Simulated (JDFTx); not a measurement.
**Run report: Ir, geometry relaxation (part 2 of 2)**

The same run, continued: Ir (P6₃/mmc, 2 atoms in the cell); Kohn-Sham DFT of a periodic cell, PBE, PseudoDojo-SR-PBE-0.5-standard, no spin polarisation (JDFTx 1.7.0 (patched build)); cutoff 925.19 eV, 6×6×3 k-mesh, fermi-dirac of 0.05 eV. The structure derives from a Materials Project entry.

Geometry of the input (Å; fractional positions):
```
2.7514  0.0000  0.0000
-1.3757  2.3828  0.0000
0.0000  0.0000  4.4623
Ir 0.3333  0.6667  0.2500
Ir 0.6667  0.3333  0.7500
```

Log, continued:
```
-------- Electronic minimization -----------
Will mix electronic density at each iteration.
	FillingsUpdate:  mu: +0.915739316  nElectrons: 34.000000
	FillingsUpdate:  mu: +0.921603873  nElectrons: 34.000000
SCF: Cycle:  0   F: -212.988598997371014   dF: -2.842e-04   |Residual|: 2.757e-03   |deigs|: 1.072e-04
	FillingsUpdate:  mu: +0.921565021  nElectrons: 34.000000
SCF: Cycle:  1   F: -212.988603721047923   dF: -4.724e-06   |Residual|: 1.210e-03   |deigs|: 5.657e-05
	FillingsUpdate:  mu: +0.921566803  nElectrons: 34.000000
SCF: Cycle:  2   F: -212.988605433935646   dF: -1.713e-06   |Residual|: 1.962e-04   |deigs|: 3.482e-05
	FillingsUpdate:  mu: +0.921573514  nElectrons: 34.000000
SCF: Cycle:  3   F: -212.988605839696987   dF: -4.058e-07   |Residual|: 5.946e-05   |deigs|: 7.416e-06
	FillingsUpdate:  mu: +0.921575415  nElectrons: 34.000000
SCF: Cycle:  4   F: -212.988606091740451   dF: -2.520e-07   |Residual|: 2.805e-05   |deigs|: 4.686e-06
	FillingsUpdate:  mu: +0.921576134  nElectrons: 34.000000
SCF: Cycle:  5   F: -212.988606150110087   dF: -5.837e-08   |Residual|: 1.938e-05   |deigs|: 1.924e-06
	FillingsUpdate:  mu: +0.921576953  nElectrons: 34.000000
SCF: Cycle:  6   F: -212.988606189785287   dF: -3.968e-08   |Residual|: 3.373e-06   |deigs|: 2.065e-06
	FillingsUpdate:  mu: +0.921576816  nElectrons: 34.000000
SCF: Cycle:  7   F: -212.988606197223362   dF: -7.438e-09   |Residual|: 3.118e-06   |deigs|: 1.435e-06
	FillingsUpdate:  mu: +0.921576926  nElectrons: 34.000000
SCF: Cycle:  8   F: -212.988606202808199   dF: -5.585e-09   |Residual|: 2.076e-06   |deigs|: 1.463e-06
	FillingsUpdate:  mu: +0.921577049  nElectrons: 34.000000
SCF: Cycle:  9   F: -212.988606204398309   dF: -1.590e-09   |Residual|: 8.633e-07   |deigs|: 1.483e-06
	FillingsUpdate:  mu: +0.921577082  nElectrons: 34.000000
SCF: Cycle: 10   F: -212.988606205448747   dF: -1.050e-09   |Residual|: 6.289e-07   |deigs|: 7.292e-06
	FillingsUpdate:  mu: +0.921577094  nElectrons: 34.000000
SCF: Cycle: 11   F: -212.988606205714234   dF: -2.655e-10   |Residual|: 6.353e-07   |deigs|: 3.677e-06
	FillingsUpdate:  mu: +0.921577039  nElectrons: 34.000000
SCF: Cycle: 12   F: -212.988606205902755   dF: -1.885e-10   |Residual|: 6.231e-07   |deigs|: 2.826e-06
SCF: Converged (|Delta E|<1.000000e-09 for 2 iters).

Setting wave functions to eigenvectors of Hamiltonian
# Lattice vectors:
R =
[      5.22562     -2.61281            0  ]
[ -2.92514e-13      4.52552            0  ]
[            0            0      8.28547  ]
unit cell volume = 195.94

# Strain tensor in Cartesian coordinates:
[   0.00505321 -5.62293e-14            0  ]
[ -5.62596e-14   0.00505321            0  ]
[            0            0   -0.0174369  ]

# Stress tensor in Cartesian coordinates [Eh/a0^3]:
[ -3.96795e-05            0            0  ]
[            0 -3.96795e-05            0  ]
[            0            0  9.08857e-06  ]

# Ionic positions in cartesian coordinates:
ion Ir  -0.000000000033670   3.017015485349505   2.071367274208590 1
ion Ir   2.612812053890697   1.508507742699733   6.214101822625771 1

# Forces in Cartesian coordinates:
force Ir   0.000000000000000  -0.000000000000000  -0.000000000000000 1
force Ir   0.000000000000000  -0.000000000000000  -0.000000000000000 1

# Energy components:
   Eewald =     -181.0361342353569682
       EH =       29.8790617461237140
     Eloc =     -111.5044302255528663
      Enl =       11.7924875660961703
      Exc =      -43.7136468695645704
 Exc_core =       17.3257825467892559
       KE =       64.2689586775534281
-------------------------------------
     Etot =     -212.9879207939118828
       TS =        0.0006854119908785
-------------------------------------
        F =     -212.9886062059027552

LatticeMinimize: Iter:   2  F: -212.988606205902755  |grad|_K:  1.913e-03  alpha:  1.000e+00  linmin: -5.627e-01

#--- Lowdin population analysis ---
# oxidation-state Ir +0.180 +0.180

-------- Electronic minimization -----------
Will mix electronic density at each iteration.
	FillingsUpdate:  mu: +0.921577039  nElectrons: 34.000000
	FillingsUpdate:  mu: +0.916952092  nElectrons: 34.000000
SCF: Cycle:  0   F: -212.988615254931545   dF: -1.388e-05   |Residual|: 4.069e-04   |deigs|: 7.319e-06
	FillingsUpdate:  mu: +0.916939850  nElectrons: 34.000000
SCF: Cycle:  1   F: -212.988615712562478   dF: -4.576e-07   |Residual|: 2.004e-04   |deigs|: 1.211e-05
	FillingsUpdate:  mu: +0.916930050  nElectrons: 34.000000
[... 6 further cycles ...]
SCF: Cycle:  8   F: -212.988616036775596   dF: -9.909e-10   |Residual|: 4.181e-07   |deigs|: 3.978e-06
	FillingsUpdate:  mu: +0.916931647  nElectrons: 34.000000
SCF: Cycle:  9   F: -212.988616037118618   dF: -3.430e-10   |Residual|: 2.335e-07   |deigs|: 4.816e-06
SCF: Converged (|Delta E|<1.000000e-09 for 2 iters).

Setting wave functions to eigenvectors of Hamiltonian
# Lattice vectors:
R =
[      5.23783     -2.61892            0  ]
[ -4.30102e-13      4.53609            0  ]
[            0            0      8.28136  ]
unit cell volume = 196.759

# Strain tensor in Cartesian coordinates:
[   0.00740082  -8.2738e-14            0  ]
[ -8.27222e-14   0.00740082            0  ]
[            0            0   -0.0179241  ]

# Stress tensor in Cartesian coordinates [Eh/a0^3]:
[  2.18326e-05            0            0  ]
[            0  2.18326e-05            0  ]
[            0            0  2.81525e-05  ]

# Ionic positions in cartesian coordinates:
ion Ir  -0.000000000033828   3.024062630740754   2.070340251661850 1
ion Ir   2.618915060823691   1.512031315395347   6.211020754985552 1

# Forces in Cartesian coordinates:
force Ir  -0.000000000000000   0.000000000000000   0.000000000000000 1
force Ir   0.000000000000000   0.000000000000000   0.000000000000000 1

# Energy components:
   Eewald =     -180.7802312550665818
       EH =       29.9906988047388658
     Eloc =     -111.8626521443006254
      Enl =       11.7908010688656084
      Exc =      -43.7081025451956862
 Exc_core =       17.3257824651028223
       KE =       64.2557718539934086
-------------------------------------
     Etot =     -212.9879317518622202
       TS =        0.0006842852564026
-------------------------------------
        F =     -212.9886160371186179

LatticeMinimize: Iter:   3  F: -212.988616037118618  |grad|_K:  1.412e-03  alpha:  1.000e+00  linmin:  6.308e-01

#--- Lowdin population analysis ---
# oxidation-state Ir +0.180 +0.180

-------- Electronic minimization -----------
Will mix electronic density at each iteration.
	FillingsUpdate:  mu: +0.916931647  nElectrons: 34.000000
	FillingsUpdate:  mu: +0.919761646  nElectrons: 34.000000
SCF: Cycle:  0   F: -212.988620546445333   dF: -2.025e-06   |Residual|: 1.088e-04   |deigs|: 1.977e-06
	FillingsUpdate:  mu: +0.919767212  nElectrons: 34.000000
SCF: Cycle:  1   F: -212.988620687482637   dF: -1.410e-07   |Residual|: 5.245e-05   |deigs|: 6.025e-06
	FillingsUpdate:  mu: +0.919771252  nElectrons: 34.000000
[... 5 further cycles ...]
SCF: Cycle:  7   F: -212.988620815615633   dF: -3.862e-10   |Residual|: 2.252e-06   |deigs|: 1.158e-06
	FillingsUpdate:  mu: +0.919772172  nElectrons: 34.000000
SCF: Cycle:  8   F: -212.988620815874754   dF: -2.591e-10   |Residual|: 4.975e-07   |deigs|: 6.569e-06
SCF: Converged (|Delta E|<1.000000e-09 for 2 iters).

Setting wave functions to eigenvectors of Hamiltonian
# Lattice vectors:
R =
[      5.23395     -2.61698            0  ]
[ -3.86063e-13      4.53273            0  ]
[            0            0      8.27348  ]
unit cell volume = 196.281

# Strain tensor in Cartesian coordinates:
[    0.0066546 -7.42683e-14            0  ]
[ -7.42521e-14    0.0066546            0  ]
[            0            0   -0.0188593  ]

# Stress tensor in Cartesian coordinates [Eh/a0^3]:
[ -4.79414e-06            0            0  ]
[            0 -4.79414e-06            0  ]
[            0            0 -3.77996e-06  ]

# Ionic positions in cartesian coordinates:
ion Ir  -0.000000000033778   3.021822591328490   2.068368800801513 1
ion Ir   2.616975129787188   1.510911295689218   6.205106402404541 1

# Forces in Cartesian coordinates:
force Ir   0.000000000000000   0.000000000000000  -0.000000000000000 1
force Ir  -0.000000000000000  -0.000000000000000  -0.000000000000000 1

# Energy components:
   Eewald =     -180.9266610228515333
       EH =       29.9281064124495906
     Eloc =     -111.6592424097577521
      Enl =       11.7918216260770787
      Exc =      -43.7114220145300791
 Exc_core =       17.3257824975403274
       KE =       64.2636756091221315
-------------------------------------
     Etot =     -212.9879393019502345
       TS =        0.0006815139245333
-------------------------------------
        F =     -212.9886208158747536

LatticeMinimize: Iter:   4  F: -212.988620815874754  |grad|_K:  2.617e-04  alpha:  1.000e+00  linmin:  9.739e-01

#--- Lowdin population analysis ---
# oxidation-state Ir +0.180 +0.180

-------- Electronic minimization -----------
Will mix electronic density at each iteration.
	FillingsUpdate:  mu: +0.919772172  nElectrons: 34.000000
	FillingsUpdate:  mu: +0.919356177  nElectrons: 34.000000
SCF: Cycle:  0   F: -212.988620979881631   dF: -4.117e-08   |Residual|: 1.539e-05   |deigs|: 5.890e-06
	FillingsUpdate:  mu: +0.919354837  nElectrons: 34.000000
SCF: Cycle:  1   F: -212.988620985166904   dF: -5.285e-09   |Residual|: 7.966e-06   |deigs|: 2.713e-06
	FillingsUpdate:  mu: +0.919354858  nElectrons: 34.000000
SCF: Cycle:  2   F: -212.988620987497569   dF: -2.331e-09   |Residual|: 3.137e-06   |deigs|: 3.372e-06
	FillingsUpdate:  mu: +0.919354737  nElectrons: 34.000000
SCF: Cycle:  3   F: -212.988620988054350   dF: -5.568e-10   |Residual|: 5.953e-07   |deigs|: 1.766e-06
	FillingsUpdate:  mu: +0.919354673  nElectrons: 34.000000
SCF: Cycle:  4   F: -212.988620988334844   dF: -2.805e-10   |Residual|: 4.334e-07   |deigs|: 4.944e-06
SCF: Converged (|Delta E|<1.000000e-09 for 2 iters).

Setting wave functions to eigenvectors of Hamiltonian
# Lattice vectors:
R =
[      5.23464     -2.61732            0  ]
[ -3.93824e-13      4.53333            0  ]
[            0            0       8.2743  ]
unit cell volume = 196.352

# Strain tensor in Cartesian coordinates:
[    0.0067864 -7.57785e-14            0  ]
[ -7.57449e-14    0.0067864            0  ]
[            0            0   -0.0187616  ]

# Stress tensor in Cartesian coordinates [Eh/a0^3]:
[ -5.62591e-07            0            0  ]
[            0 -5.62591e-07            0  ]
[            0            0  2.32938e-07  ]

# Ionic positions in cartesian coordinates:
ion Ir  -0.000000000033787   3.022218240940286   2.068574708078835 1
ion Ir   2.617317772402003   1.511109120495116   6.205724124236505 1

# Forces in Cartesian coordinates:
force Ir   0.000000000000000   0.000000000000000   0.000000000000000 1
force Ir  -0.000000000000000   0.000000000000000  -0.000000000000000 1

# Energy components:
   Eewald =     -180.9048158697033557
       EH =       29.9374848067991124
     Eloc =     -111.6896373806297618
      Enl =       11.7916724089975737
      Exc =      -43.7109315154300688
 Exc_core =       17.3257824925180515
       KE =       64.2625059051762548
-------------------------------------
     Etot =     -212.9879391522721619
       TS =        0.0006818360626878
-------------------------------------
        F =     -212.9886209883348442

LatticeMinimize: Iter:   5  F: -212.988620988334844  |grad|_K:  2.796e-05  alpha:  1.000e+00  linmin: -7.122e-01

#--- Lowdin population analysis ---
# oxidation-state Ir +0.180 +0.180

-------- Electronic minimization -----------
Will mix electronic density at each iteration.
	FillingsUpdate:  mu: +0.919354673  nElectrons: 34.000000
	FillingsUpdate:  mu: +0.919328468  nElectrons: 34.000000
SCF: Cycle:  0   F: -212.988620990595621   dF: -5.696e-10   |Residual|: 2.780e-06   |deigs|: 3.219e-06
	FillingsUpdate:  mu: +0.919328260  nElectrons: 34.000000
SCF: Cycle:  1   F: -212.988620990944952   dF: -3.493e-10   |Residual|: 2.225e-06   |deigs|: 4.976e-06
SCF: Converged (|Delta E|<1.000000e-09 for 2 iters).

Setting wave functions to eigenvectors of Hamiltonian
# Lattice vectors:
R =
[      5.23472     -2.61736            0  ]
[ -3.94768e-13       4.5334            0  ]
[            0            0      8.27423  ]
unit cell volume = 196.356

# Strain tensor in Cartesian coordinates:
[   0.00680242 -7.59804e-14            0  ]
[ -7.59264e-14   0.00680242            0  ]
[            0            0   -0.0187693  ]

# Stress tensor in Cartesian coordinates [Eh/a0^3]:
[ -1.48925e-07            0            0  ]
[            0 -1.48925e-07            0  ]
[            0            0  3.65641e-07  ]

# Ionic positions in cartesian coordinates:
ion Ir  -0.000000000033788   3.022266325769806   2.068558516984942 1
ion Ir   2.617359415085903   1.511133162909875   6.205675550954827 1

# Forces in Cartesian coordinates:
force Ir   0.000000000000000   0.000000000000000  -0.000000000000000 1
force Ir  -0.000000000000000   0.000000000000000  -0.000000000000000 1

# Energy components:
   Eewald =     -180.9033300920520730
       EH =       29.9381479151357262
     Eloc =     -111.6917418243031079
      Enl =       11.7916632795421243
      Exc =      -43.7109017919518124
 Exc_core =       17.3257824918574102
       KE =       64.2624408602758876
-------------------------------------
     Etot =     -212.9879391614958308
       TS =        0.0006818294491237
-------------------------------------
        F =     -212.9886209909449519

LatticeMinimize: Iter:   6  F: -212.988620990944952  |grad|_K:  1.423e-05  alpha:  1.000e+00  linmin: -7.561e-01
LatticeMinimize: Converged (|Delta F|<1.000000e-06 for 2 iters).

#--- Lowdin population analysis ---
# oxidation-state Ir +0.180 +0.180

Dumping 'run.eigStats' ...
	eMin: -2.494700 at state 0 ( [ +0.000000 +0.000000 +0.000000 ] spin 0 )
	HOMO: +0.914822 at state 5 ( [ +0.000000 +0.333333 +0.333333 ] spin 0 )
	mu  : +0.919328
	LUMO: +0.921387 at state 11 ( [ +0.166667 +0.333333 +0.333333 ] spin 0 )
	eMax: +1.594036 at state 1 ( [ +0.000000 +0.000000 +0.333333 ] spin 0 )
	HOMO-LUMO gap: +0.006565
	Optical gap  : +0.023729 at state 5 ( [ +0.000000 +0.333333 +0.333333 ] spin 0 )
Done!
```

Trajectory as extended XYZ (Å, eV, eV/Å), 7 frames, from step=0 to step=6:
```
2
Lattice="2.7514 0.0000 0.0000 -1.3757 2.3828 0.0000 0.0000 0.0000 4.4623" Properties=species:S:1:pos:R:3:forces:R:3 step=0 energy=-5795.69639
Ir    0.0000    1.5885    1.1156    0.0000   0.0000   0.0000
Ir    1.3757    0.7943    3.3467    0.0000   0.0000   0.0000
2
Lattice="2.7544 -0.0000 0.0000 -1.3772 2.3854 0.0000 0.0000 0.0000 4.4375" Properties=species:S:1:pos:R:3:forces:R:3 step=1 energy=-5795.70527
Ir    0.0000    1.5903    1.1094    0.0000   0.0000   0.0000
Ir    1.3772    0.7951    3.3281    0.0000   0.0000   0.0000
2
Lattice="2.7653 -0.0000 0.0000 -1.3826 2.3948 0.0000 0.0000 0.0000 4.3845" Properties=species:S:1:pos:R:3:forces:R:3 step=2 energy=-5795.71523
Ir    0.0000    1.5965    1.0961    0.0000   0.0000   0.0000
Ir    1.3826    0.7983    3.2884    0.0000   0.0000   0.0000
2
Lattice="2.7717 -0.0000 0.0000 -1.3859 2.4004 0.0000 0.0000 0.0000 4.3823" Properties=species:S:1:pos:R:3:forces:R:3 step=3 energy=-5795.71550
Ir    0.0000    1.6003    1.0956    0.0000   0.0000   0.0000
Ir    1.3859    0.8001    3.2867    0.0000   0.0000   0.0000
2
Lattice="2.7697 -0.0000 0.0000 -1.3848 2.3986 0.0000 0.0000 0.0000 4.3781" Properties=species:S:1:pos:R:3:forces:R:3 step=4 energy=-5795.71563
Ir    0.0000    1.5991    1.0945    0.0000   0.0000   0.0000
Ir    1.3848    0.7995    3.2836    0.0000   0.0000   0.0000
2
Lattice="2.7701 -0.0000 0.0000 -1.3850 2.3989 0.0000 0.0000 0.0000 4.3786" Properties=species:S:1:pos:R:3:forces:R:3 step=5 energy=-5795.71563
Ir    0.0000    1.5993    1.0946    0.0000   0.0000   0.0000
Ir    1.3850    0.7996    3.2839    0.0000   0.0000   0.0000
2
Lattice="2.7701 -0.0000 0.0000 -1.3850 2.3990 0.0000 0.0000 0.0000 4.3785" Properties=species:S:1:pos:R:3:forces:R:3 step=6 energy=-5795.71563
Ir    0.0000    1.5993    1.0946    0.0000   0.0000   0.0000
Ir    1.3850    0.7997    3.2839    0.0000   0.0000   0.0000
```

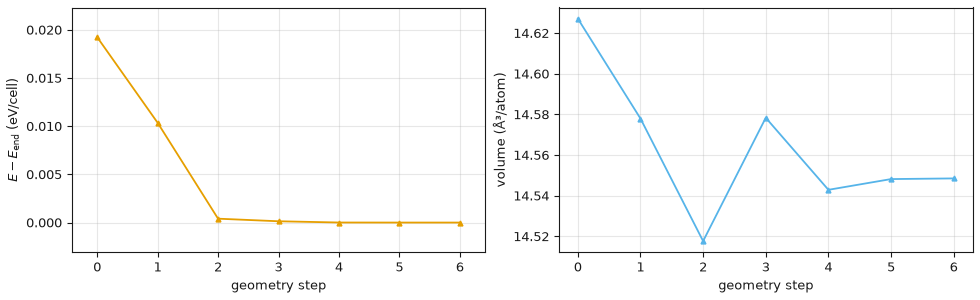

*Progress of the relaxation, step by step (steps are counted from 0).*

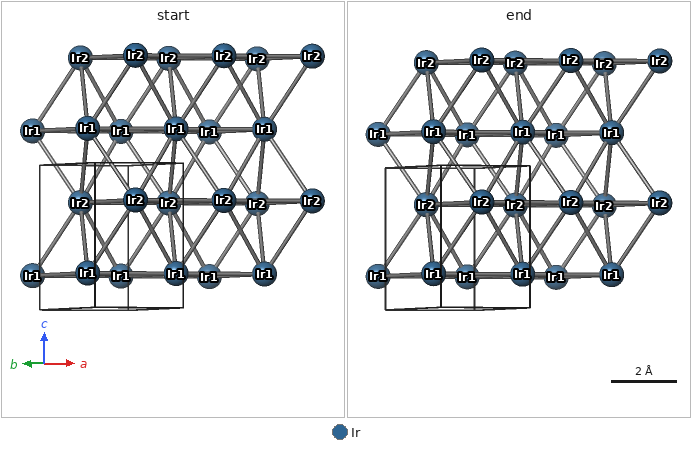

*Before (left) and after (right) the relaxation, at one scale (ball-and-stick view of the cell of the calculation, repeated 3 × 2 × 2, seen at an oblique angle).*

Over 6 geometry steps the energy falls by 19.2 meV per cell of the calculation. All forces vanish by symmetry, so only the cell relaxes. The atoms keep their places relative to the cell (all moves are under 0.005 Å). The volume changes by −0.5 %, with a = b 2.751 → 2.770 Å (+0.7 %), c 4.462 → 4.379 Å (−1.9 %). Among the contacts that change: Ir1–Ir2 2.739 → 2.711 Å, Ir1–Ir1 2.751 → 2.770 Å. The space group stays P6_3/mmc (No. 194). (Atoms are counted from 1 in the order of the input.)

Launch command: `jdftx -c 1 -i Ir.in -o Ir.out`.
